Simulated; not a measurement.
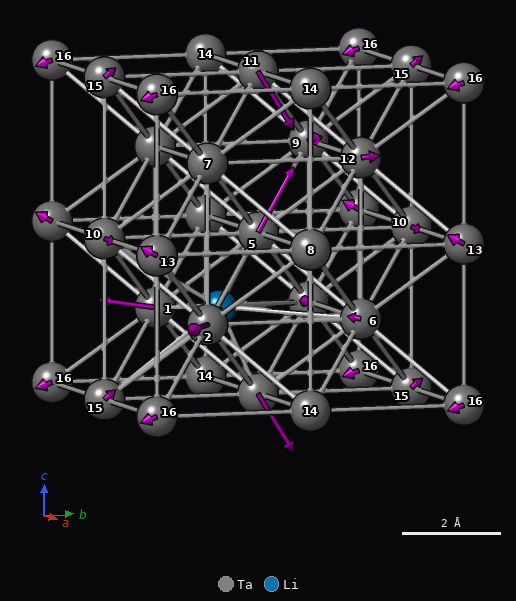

This is a relaxation of a defect cell of composition LiTa16. The starting structure is drawn; purple arrows show the displacements, 5 times their true length.

The picture is a ball-and-stick view of the cell of the calculation (origin shifted), seen slightly off an axis.

Case: Li interstitial, charge +0, atoms relaxed. The atoms of the start lie slightly off their symmetric places, so part of the fall in energy undoes that.

All numbers below come from DFT PBE, scalar-relativistic, plane waves, PAW. Settings: plane-wave cutoff 420 eV; k-point mesh 4 × 4 × 4; occupations gaussian; smearing width 0.1 eV; mesh shifted by (0.5, 0.5, 0.5); no spin polarisation; atoms relaxed in a fixed cell; force threshold 0.02 eV/Å; at most 60 steps.

Which element moves most?

Tantalum: up to 0.31 Å, against 0.14 Å for lithium.

What did the optimiser do to the structure, and how much energy did it gain?

A Ta atom moves most: 0.31 Å along [0 1 2]. By element the largest moves are Ta 0.31 Å, Li 0.14 Å. The cell stays as it was. Some distances before and after: Ta–Ta 3.319 → 3.842 Å, Ta–Ta 3.319 → 2.796 Å, Ta–Ta 2.874 → 3.359 Å, Li–Ta 1.718 → 2.160 Å. After 5 geometry steps the energy has fallen by 3.831 eV per cell of the calculation. Largest force component: 7.6 eV/Å at the start, 0.0021 eV/Å at the end. The run took 2 min on 4 threads of Intel(R) Xeon(R) 6975P-C (Granite Rapids) (shared host), peak memory 1.6 GiB.

Limits of the set-up: the periodic images lie only 6.6 Å apart, so the values are limited by the cell's size.
